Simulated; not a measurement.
A series of calculations on YHSe

### Relaxation

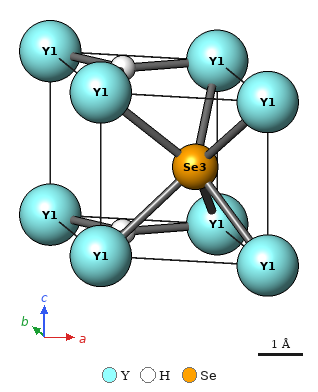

Starting structure of a crystal of YHSe (set up in P-6m2). The picture is a ball-and-stick view of the cell of the calculation, seen slightly off an axis.

Case: biaxial strain in the a-b plane of +2.0 %; c and atoms relaxed.

The calculation used an electronic-structure code, DFT PBE, scalar-relativistic, plane waves, PAW.

The input:
```yaml
crystal:
  lattice:
    - [3.9211705412, 0.0, 0.0]
    - [-1.9605852706, 3.3958333013, 0.0]
    - [0.0, 0.0, 3.8699201936]
  atoms:
    - { symbol: "Y", position: [0.0, 0.0, 0.0] }
    - { symbol: H, position: [0.3333333333, 0.6666666667, 0.0] }
    - { symbol: Se, position: [0.6666666667, 0.3333333333, 0.5] }
basis:
  ecutwfc: 420
kpoints:
  mp_grid: { grid: [9, 9, 8] }
hamiltonian:
  xc: pbe
scf:
  occupations: { method: gaussian, width: 0.02 }
output:
  forces: true
  stress: true
  eigenvalues: true
relax:
  adjacent_minimum: "off"
  f_tol: 0.008
  max_steps: 40
  cell: { stress_tol: 0.05, fix: [a, b, gamma] }
```

### What does the optimiser find from here?

The atoms keep their places relative to the cell (all moves are under 0.005 Å). The drawn cell changes as follows: a = b unchanged at 3.921 Å, c 3.870 → 3.888 Å (+0.5 %); the volume changes by +0.5 %. Some distances before and after: Y1–Se3 2.978 → 2.984 Å. The space group stays P-6m2 (No. 187). Over 1 accepted move (3 points after the start) the energy falls by 0.2 meV per atom. All forces vanish by symmetry, so only the cell relaxes. The pressure goes from −2.16 to −2.50 GPa. The line search rejected the trial step at point 1 of the run, counted from 0. The SCF was repeated once at an unchanged geometry on a basis and grid sized afresh for the cell, which shifted the energy by less than 0.05 meV per atom at most. The run took about 24 core-seconds on a shared host.

### Relaxation

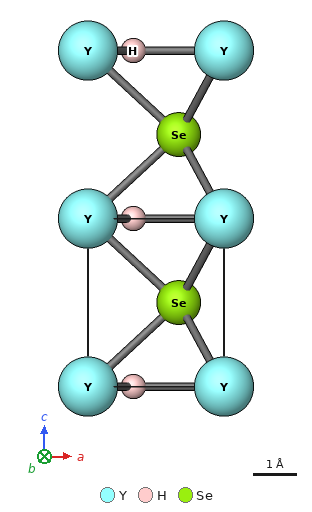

A crystal of YHSe (set up in P-6m2), before the relaxation. A ball-and-stick model of the cell of the calculation, repeated 1 × 1 × 2 with one cell outlined, seen along the b axis.

Case: biaxial strain in the a-b plane of -3.0 %; c and atoms relaxed.

Method: DFT PBE, scalar-relativistic, plane waves, PAW.

Input
```yaml
crystal:
  lattice:
    - [3.728956299, 0.0, 0.0]
    - [-1.8644781495, 3.2293708845, 0.0]
    - [0.0, 0.0, 3.9874278917]
  atoms:
    - { symbol: "Y", position: [0.0, 0.0, 0.0] }
    - { symbol: H, position: [0.3333333333, 0.6666666667, 0.0] }
    - { symbol: Se, position: [0.6666666667, 0.3333333333, 0.5] }
basis:
  ecutwfc: 420
kpoints:
  mp_grid: { grid: [9, 9, 8] }
hamiltonian:
  xc: pbe
scf:
  occupations: { method: gaussian, width: 0.02 }
output:
  forces: true
  stress: true
  eigenvalues: true
relax:
  adjacent_minimum: "off"
  f_tol: 0.008
  max_steps: 40
  cell: { stress_tol: 0.05, fix: [a, b, gamma] }
```

Question: What does the optimiser find from here?

Answer: The energy falls by 1.0 meV per cell of the calculation in 1 accepted move (3 points after the start). All forces vanish by symmetry, so only the cell relaxes. Pressure: 3.97 GPa at the start and 4.53 GPa at the end. The line search rejected the trial step at point 1 of the run, counted from 0. At 1 point the geometry stayed and the basis and grid were re-selected for the new cell (energy shift of 0.1 meV per cell of the calculation at most each time). No atom moves by more than 0.005 Å relative to the cell. The drawn cell changes as follows: a = b unchanged at 3.729 Å, c 3.987 → 3.964 Å (−0.6 %); the volume changes by −0.6 %. Some distances before and after: Y1–Se3 2.934 → 2.926 Å. The space group stays P-6m2 (No. 187).

### A change

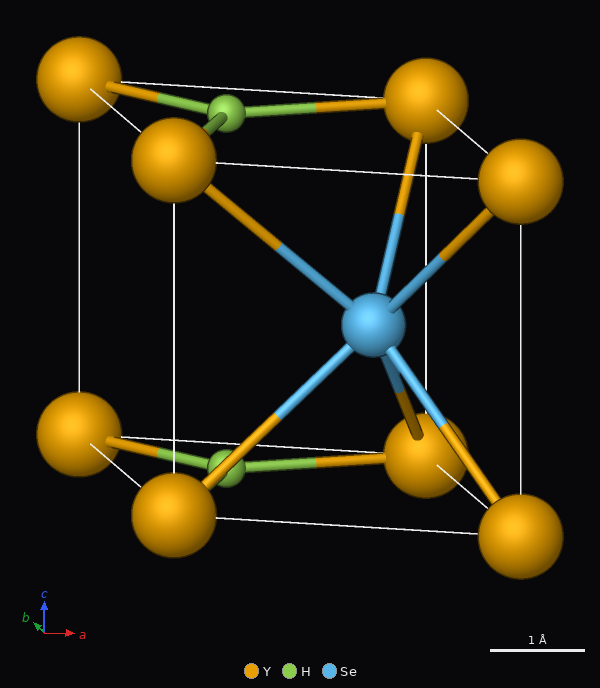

The starting point is crystalline YHSe (set up in P-6m2). The picture is a ball-and-stick view of the cell of the calculation, seen slightly off an axis.

Level of theory: DFT PBE, scalar-relativistic, plane waves, PAW. Settings: plane-wave cutoff 420 eV; k-point mesh 9 × 9 × 8; occupations gaussian; smearing width 0.02 eV; no spin polarisation.

Now this is done to it. Biaxial strain in the a–b plane, −2.0 %, is applied. The c axis and the atoms are relaxed.

What does the calculation give for the changed structure?

The volume changes by −3.2 %, with a = b 3.844 → 3.767 Å (−2.0 %), c 3.917 → 3.948 Å (+0.8 %). No atom moves by more than 0.005 Å relative to the cell. Some distances before and after: H–Y 2.219 → 2.175 Å, Se–Y 2.960 → 2.937 Å. The space group stays P-6m2 (No. 187). Energy change: +8.8 meV per atom. Pressure: 0.0 GPa before, 2.9 GPa after. The principal stresses (compression positive) are 0.0 GPa along c and 4.4 GPa across it.

The changed structure in the same view:

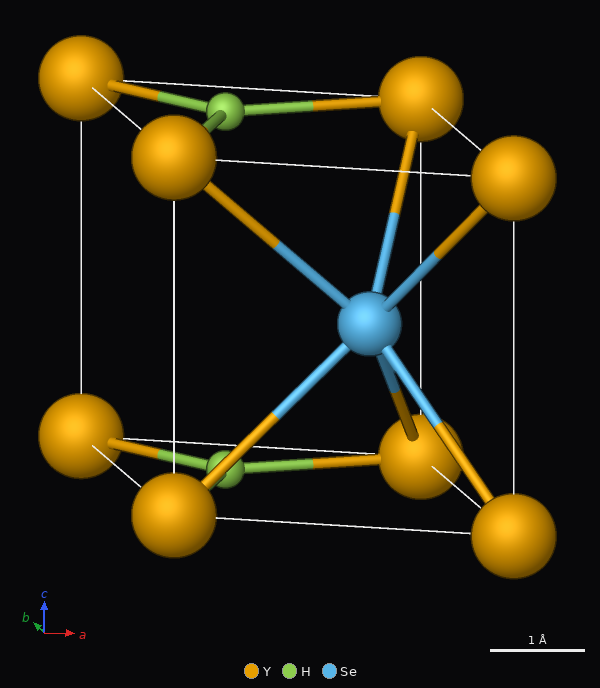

### Scan

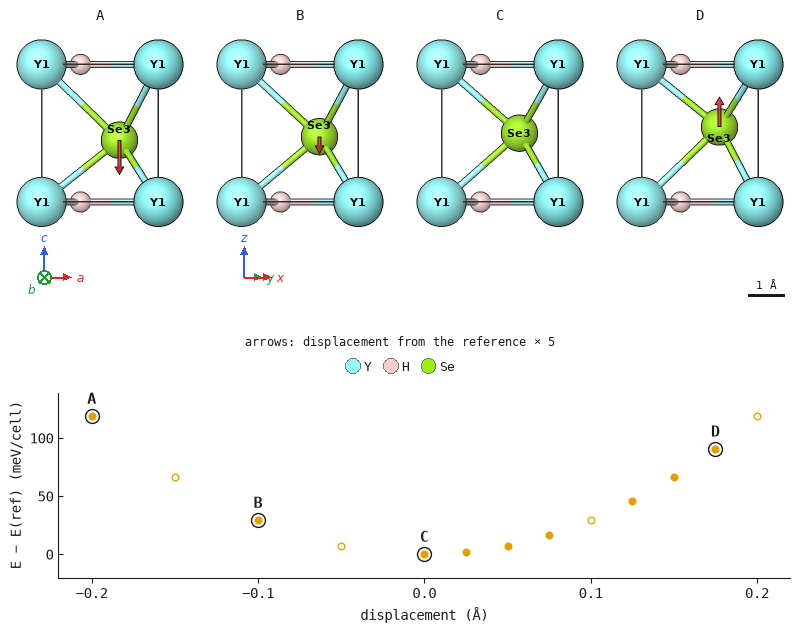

A scan of solid YHSe (P-6m2): the whole Se sublattice is shifted rigidly, along Cartesian [0 0 1], all else fixed. The lettered frames are marked on the plot. Hollow markers are points alike by symmetry, not computed again. The picture is a ball-and-stick view of the cell of the calculation, seen along the b axis. Red arrows: displacements from the reference.

Level of theory: DFT LDA, scalar-relativistic, plane waves, PAW. Set-up: plane-wave cutoff 420 eV; k-point mesh 9 × 9 × 8; occupations gaussian; smearing width 0.05 eV; no spin polarisation. Energies (free energies at the smearing named) are counted from the cell as listed in its source, which wasn't relaxed.

> Describe the profile.

Of the computed points the lowest is at the displacement 0.00 Å, 0.0 meV/cell. At the ends of the scan the energy is 118.8 meV/cell (−0.20 Å) and 118.8 meV/cell (0.20 Å). A fit over the points gives a curvature at zero of about 5.8 eV/Å² per cell. The well is symmetric. The distortion takes the space group from P-6m2 to P3m1.
